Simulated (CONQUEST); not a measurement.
# Geometry relaxation, with input and output: RbCl (part 1 of 2)

The run: geometry relaxation of RbCl (4 atoms in the cell). Method and program: Kohn-Sham DFT of a periodic cell, AM05, PseudoDojo NC PBEsol, spin-polarised (CONQUEST 1.3).

The structure derives from an entry of the Crystallography Open Database.

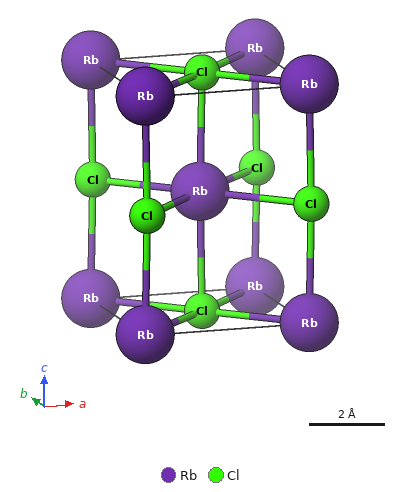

Figure 1. The structure as given in the input (ball-and-stick view of the cell of the calculation, seen slightly off an axis). Near neighbours in the crystal (not all of them lie inside the picture): Rb has 6 Cl at 3.19 to 3.35 Å; Cl has 6 Rb at 3.19 to 3.35 Å.

**The input**
```
IO.Title RbCl
IO.Coordinates coords.dat
IO.FractionalAtomicCoords T
IO.Iprint 2
IO.Iprint_init 1
General.NumberOfSpecies 3
General.PseudopotentialType hamann
General.DistanceUnits A
General.FunctionalType -120135
General.DifferentFunctional T
AtomMove.TypeOfRun sqnm
AtomMove.FullStress T
Grid.GridCutoff 100
DM.SolutionMethod diagon
Diag.MPMesh T
Diag.GammaCentred T
Diag.MPMeshX 3
Diag.MPMeshY 3
Diag.MPMeshZ 2
Diag.kT 0.00183747
minE.SCTolerance 1e-6
SC.MaxIters 100
IO.AtomChargeOutput T
Spin.SpinPolarised T
Spin.FixSpin F
SC.LinearMixingFactor 0.7
SC.MaxPulay 3
SC.AbsResidual T
AtomMove.NumSteps 30
AtomMove.WriteExtXYZ T
AtomMove.OutputFreq 1
AtomMove.WriteXSF F
AtomMove.MaxForceTol 1e-3
%block ChemicalSpeciesLabel
1 85.470 Rb_1
2 85.470 Rb_2
3 35.450 Cl
%endblock
%block Rb_1
Atom.SpinNeUp 4.7500
Atom.SpinNeDn 4.2500
%endblock
%block Rb_2
Atom.SpinNeUp 4.2500
Atom.SpinNeDn 4.7500
%endblock
%block Cl
Atom.SpinNeUp 3.5000
Atom.SpinNeDn 3.5000
%endblock
```

Run as:
```bash
Conquest
```

**Log**
```
Simulation cell dimensions:     4.6301 A  x     4.6301 A  x     6.5480 A

      Atomic coordinates (A )
         Atom         X         Y         Z  Species
            1    4.3727    4.3630    6.2401        1
            2    8.7475    8.7379    0.0532        2
            3    0.1348    0.0662    6.1956        3
            4    4.5096    4.4410    0.0087        3

         Monkhorst-Pack mesh:   3 x   3 x   2 gamma-centred
        This calculation includes non-local pseudopotentials,
         with a maximum core radius of     11.82540768

    Job title: RbCl
    Job to be run: SQNM atomic relaxation

    Ground state search:
      Support functions represented with PAO basis
      1:1 PAO to SF mapping
      Spin-polarised electrons; population difference free
      Solving for the K matrix using diagonalisation
      Using Fermi-Dirac smearing

    Integration grid size:     40 x   40 x   60

    Integration grid spacing:  0.116 A  x 0.116 A  x 0.109 A

    Number of species:  3
    --------------------------------------------------------
    |   #  mass (au)  Charge (e)  SF Rad (A )  NSF  Label  |
    --------------------------------------------------------
    |   1     85.470       9.000        6.482    5  Rb_1   |
    |   2     85.470       9.000        6.482    5  Rb_2   |
    |   3     35.450       7.000        3.125    4  Cl     |
    --------------------------------------------------------
          SCF tolerance:                 0.00000100
          SCF iterations:               100

    LibXC version:  6. 2. 2
    Using the GGA functional Armiento & Mattsson 05
    Using the GGA functional Armiento & Mattsson 05

           radial cut-off to be used is taken to be max PAO cut-off radius for this species:   11.825408

           greatest ang. mom. for making density from PAOs:  1

           radial cut-off to be used is taken to be max PAO cut-off radius for this species:   11.825408

           greatest ang. mom. for making density from PAOs:  1

           radial cut-off to be used is taken to be max PAO cut-off radius for this species:    5.590663

           greatest ang. mom. for making density from PAOs:  1
    Minimum blocs/proc is     1500. Maximum blocs/proc is     1500
    set_atom_dens: In set_atomic_density, electrons (spin=1):      16.000000000000
    set_atom_dens: In set_atomic_density, electrons (spin=2):      16.000000000000
 matrix_size & matrix_size_padH =           18          18

    Screened ion int: energy:     -63.526791414915 Ha

    sqnm: starting SQNM atomic relaxation
    sqnm: Tolerance:   0.0010 Ha/A  Maximum steps:   30
      PulayMixSC: Starting Pulay mixing, A_up =  0.700 A_dn =  0.700
      PulayMixSC: Spin populations are to be relaxed.
          Harris-Foulkes Energy            :       -86.950007445694013 Ha
      PulayMixSC: Pulay iteration     1 residual:              0.30736E+01
          Harris-Foulkes Energy            :       -86.887869765977271 Ha
      PulayMixSC: Pulay iteration     2 residual:              0.16040E-01
          Harris-Foulkes Energy            :       -86.888015291348324 Ha
      PulayMixSC: Pulay iteration     3 residual:              0.27510E-02
          Harris-Foulkes Energy            :       -86.888031889350444 Ha
      PulayMixSC: Pulay iteration     4 residual:              0.10438E-03
          Harris-Foulkes Energy            :       -86.888031767122257 Ha
      PulayMixSC: Pulay iteration     5 residual:              0.52025E-05
          Harris-Foulkes Energy            :       -86.888031767204836 Ha
      PulayMixSC: Pulay iteration     6 residual:              0.16328E-05
          Harris-Foulkes Energy            :       -86.888031767215267 Ha
      PulayMixSC: Pulay iteration     7 residual:              0.62249E-07
      PulayMixSC: Reached SCF tolerance of  0.62249E-07 after      7 iterations
      | Number of electrons (u/d)=        16.000005       16.000005
      |* Harris-Foulkes energy   =       -86.888031767215267 Ha
      |* DFT total energy        =       -86.888031767215523 Ha

      force: Forces on atoms (Ha/A )
      force:  Atom   X              Y              Z
      force:     1   0.0049922855   0.0029936168  -0.0010955285
      force:     2   0.0049922855   0.0029936168  -0.0010955285
      force:     3  -0.0047532311  -0.0028197999   0.0014242168
      force:     4  -0.0047532311  -0.0028197999   0.0014242168

      force: Maximum force :        0.00499229(Ha/A ) on atom         2 in x direction
      force: Force Residual:        0.00581626 Ha/A
      force: Total stress:         -0.85455656    -0.07457970    -0.01203569 GPa
                            -0.07457970    -0.88535238    -0.00572589
                            -0.01203569    -0.00572589    -0.75711108
      force: Average pressure:      0.83234001 GPa

      get_E_and_F: Change in energy during last step of electronic optimisation: -0.10431E-10

    GeomOpt - Iter:    0 MaxF:   0.00499229 Ha/A  E:     -86.88803177 Ha dE:     0.00000000 Ha

      back_lm: Initial energy is       -86.888032 Ha
      PulayMixSC: Starting Pulay mixing, A_up =  0.700 A_dn =  0.700
      PulayMixSC: Spin populations are to be relaxed.
          Harris-Foulkes Energy            :       -86.888068822394260 Ha
      PulayMixSC: Pulay iteration     1 residual:              0.10636E-02
          Harris-Foulkes Energy            :       -86.888068816301114 Ha
      PulayMixSC: Pulay iteration     2 residual:              0.95875E-05
          Harris-Foulkes Energy            :       -86.888068815843923 Ha
      PulayMixSC: Pulay iteration     3 residual:              0.50984E-06
      PulayMixSC: Reached SCF tolerance of  0.50984E-06 after      3 iterations
      | Number of electrons (u/d)=        16.000005       16.000005
      |* Harris-Foulkes energy   =       -86.888068815843923 Ha
      |* DFT total energy        =       -86.888068815843766 Ha
      get_E_and_F: Change in energy during last step of electronic optimisation:  0.45719E-09

      force: Forces on atoms (Ha/A )
      force:  Atom   X              Y              Z
      force:     1   0.0047274612   0.0028299391  -0.0010592532
      force:     2   0.0047274612   0.0028299391  -0.0010592532
      force:     3  -0.0045216097  -0.0026596248   0.0013234218
      force:     4  -0.0045216097  -0.0026596248   0.0013234218

      force: Maximum force :        0.00472746(Ha/A ) on atom         2 in x direction
      force: Force Residual:        0.00551133 Ha/A
      force: Total stress:         -0.84349961    -0.06447502    -0.01045946 GPa
                            -0.06447502    -0.87390859    -0.00624682
                            -0.01045946    -0.00624682    -0.75216808
      force: Average pressure:      0.82319210 GPa

      back_lm: Exit after    1 iterations with energy       -86.888069 Ha

      Simulation cell dimensions:     4.6301 A  x     4.6301 A  x     6.5480 A

      Atomic coordinates (A )
         Atom         X         Y         Z  Species
            1    4.3753    4.3646    6.2395        1
            2    0.0005    8.7394    0.0526        2
            3    0.1323    0.0647    6.1964        3
            4    4.5071    4.4395    0.0094        3
    sqnm: search direction has magnitude          0.00211703

    GeomOpt - Iter:    1 MaxF:   0.00472746 Ha/A  E:     -86.88806882 Ha dE:    -0.00003705 Ha

    Force Residual:              0.00551133 Ha/A
    Maximum force:               0.00472746 Ha/A
    Force tolerance:             0.00188973 Ha/A
    Energy change:              -0.00003705 Ha
      single_step: initial energy is       -86.888069 Ha
      PulayMixSC: Starting Pulay mixing, A_up =  0.700 A_dn =  0.700
      PulayMixSC: Spin populations are to be relaxed.
          Harris-Foulkes Energy            :       -86.888093159936886 Ha
      PulayMixSC: Pulay iteration     1 residual:              0.73190E-03
          Harris-Foulkes Energy            :       -86.888093157056261 Ha
      PulayMixSC: Pulay iteration     2 residual:              0.65949E-05
          Harris-Foulkes Energy            :       -86.888093156839560 Ha
      PulayMixSC: Pulay iteration     3 residual:              0.34761E-06
      PulayMixSC: Reached SCF tolerance of  0.34761E-06 after      3 iterations
      | Number of electrons (u/d)=        16.000005       16.000005
      |* Harris-Foulkes energy   =       -86.888093156839560 Ha
      |* DFT total energy        =       -86.888093156839645 Ha
      get_E_and_F: Change in energy during last step of electronic optimisation:  0.21670E-09

      force: Forces on atoms (Ha/A )
      force:  Atom   X              Y              Z
      force:     1   0.0045868574   0.0027553678  -0.0010202085
      force:     2   0.0045868574   0.0027553678  -0.0010202085
      force:     3  -0.0043731983  -0.0025442883   0.0012603279
      force:     4  -0.0043731983  -0.0025442883   0.0012603279

      force: Maximum force :        0.00458686(Ha/A ) on atom         1 in x direction
      force: Force Residual:        0.00533192 Ha/A
      force: Total stress:         -0.84588729    -0.06403837    -0.00960577 GPa
                            -0.06403837    -0.87208168    -0.00626165
                            -0.00960577    -0.00626165    -0.76370155
      force: Average pressure:      0.82722350 GPa

      Simulation cell dimensions:     4.6301 A  x     4.6301 A  x     6.5480 A

      Atomic coordinates (A )
         Atom         X         Y         Z  Species
            1    4.3771    4.3657    6.2391        1
            2    0.0023    8.7405    0.0522        2
            3    0.1305    0.0637    6.1969        3
            4    4.5054    4.4385    0.0099        3
    sqnm: search direction has magnitude          0.00204427

    GeomOpt - Iter:    2 MaxF:   0.00458686 Ha/A  E:     -86.88809316 Ha dE:    -0.00002434 Ha

    Force Residual:              0.00533192 Ha/A
    Maximum force:               0.00458686 Ha/A
    Force tolerance:             0.00188973 Ha/A
    Energy change:              -0.00002434 Ha
      single_step: initial energy is       -86.888093 Ha
      PulayMixSC: Starting Pulay mixing, A_up =  0.700 A_dn =  0.700
      PulayMixSC: Spin populations are to be relaxed.
          Harris-Foulkes Energy            :       -86.888115911895454 Ha
      PulayMixSC: Pulay iteration     1 residual:              0.70651E-03
          Harris-Foulkes Energy            :       -86.888115909211123 Ha
      PulayMixSC: Pulay iteration     2 residual:              0.63644E-05
          Harris-Foulkes Energy            :       -86.888115909009002 Ha
      PulayMixSC: Pulay iteration     3 residual:              0.33412E-06
      PulayMixSC: Reached SCF tolerance of  0.33412E-06 after      3 iterations
      | Number of electrons (u/d)=        16.000005       16.000005
      |* Harris-Foulkes energy   =       -86.888115909009002 Ha
      |* DFT total energy        =       -86.888115909008746 Ha
      get_E_and_F: Change in energy during last step of electronic optimisation:  0.20212E-09

      force: Forces on atoms (Ha/A )
      force:  Atom   X              Y              Z
      force:     1   0.0044465160   0.0026678648  -0.0009990155
      force:     2   0.0044465160   0.0026678648  -0.0009990155
      force:     3  -0.0042602762  -0.0024557399   0.0012436857
      force:     4  -0.0042602762  -0.0024557399   0.0012436857

      force: Maximum force :        0.00444652(Ha/A ) on atom         2 in x direction
      force: Force Residual:        0.00517757 Ha/A
      force: Total stress:         -0.83799020    -0.05593398    -0.00898065 GPa
                            -0.05593398    -0.86158364    -0.00604977
                            -0.00898065    -0.00604977    -0.76409809
      force: Average pressure:      0.82122398 GPa

      Simulation cell dimensions:     4.6301 A  x     4.6301 A  x     6.5480 A

      Atomic coordinates (A )
         Atom         X         Y         Z  Species
            1    4.3789    4.3667    6.2387        1
            2    0.0041    8.7416    0.0518        2
            3    0.1289    0.0627    6.1974        3
            4    4.5037    4.4375    0.0104        3
    sqnm: search direction has magnitude          0.00198221

    GeomOpt - Iter:    3 MaxF:   0.00444652 Ha/A  E:     -86.88811591 Ha dE:    -0.00002275 Ha

    Force Residual:              0.00517757 Ha/A
    Maximum force:               0.00444652 Ha/A
    Force tolerance:             0.00188973 Ha/A
    Energy change:              -0.00002275 Ha
      single_step: initial energy is       -86.888116 Ha
      PulayMixSC: Starting Pulay mixing, A_up =  0.700 A_dn =  0.700
      PulayMixSC: Spin populations are to be relaxed.
          Harris-Foulkes Energy            :       -86.888137356526400 Ha
      PulayMixSC: Pulay iteration     1 residual:              0.68546E-03
          Harris-Foulkes Energy            :       -86.888137354005664 Ha
      PulayMixSC: Pulay iteration     2 residual:              0.61733E-05
          Harris-Foulkes Energy            :       -86.888137353815623 Ha
      PulayMixSC: Pulay iteration     3 residual:              0.32281E-06
      PulayMixSC: Reached SCF tolerance of  0.32281E-06 after      3 iterations
      | Number of electrons (u/d)=        16.000005       16.000005
      |* Harris-Foulkes energy   =       -86.888137353815623 Ha
      |* DFT total energy        =       -86.888137353815694 Ha
      get_E_and_F: Change in energy during last step of electronic optimisation:  0.19004E-09

      force: Forces on atoms (Ha/A )
      force:  Atom   X              Y              Z
      force:     1   0.0042885060   0.0026062698  -0.0009783412
      force:     2   0.0042885060   0.0026062698  -0.0009783412
      force:     3  -0.0041758207  -0.0024181961   0.0011823656
      force:     4  -0.0041758207  -0.0024181961   0.0011823656

      force: Maximum force :        0.00428851(Ha/A ) on atom         1 in x direction
      force: Force Residual:        0.00504104 Ha/A
      force: Total stress:         -0.83455369    -0.05376230    -0.00887674 GPa
                            -0.05376230    -0.85420768    -0.00676226
                            -0.00887674    -0.00676226    -0.77267840
      force: Average pressure:      0.82047992 GPa

      Simulation cell dimensions:     4.6301 A  x     4.6301 A  x     6.5480 A

      Atomic coordinates (A )
         Atom         X         Y         Z  Species
            1    4.3806    4.3678    6.2384        1
            2    0.0058    8.7426    0.0514        2
            3    0.1272    0.0618    6.1978        3
            4    4.5021    4.4366    0.0109        3
    sqnm: search direction has magnitude          0.00192784

    GeomOpt - Iter:    4 MaxF:   0.00428851 Ha/A  E:     -86.88813735 Ha dE:    -0.00002144 Ha
```
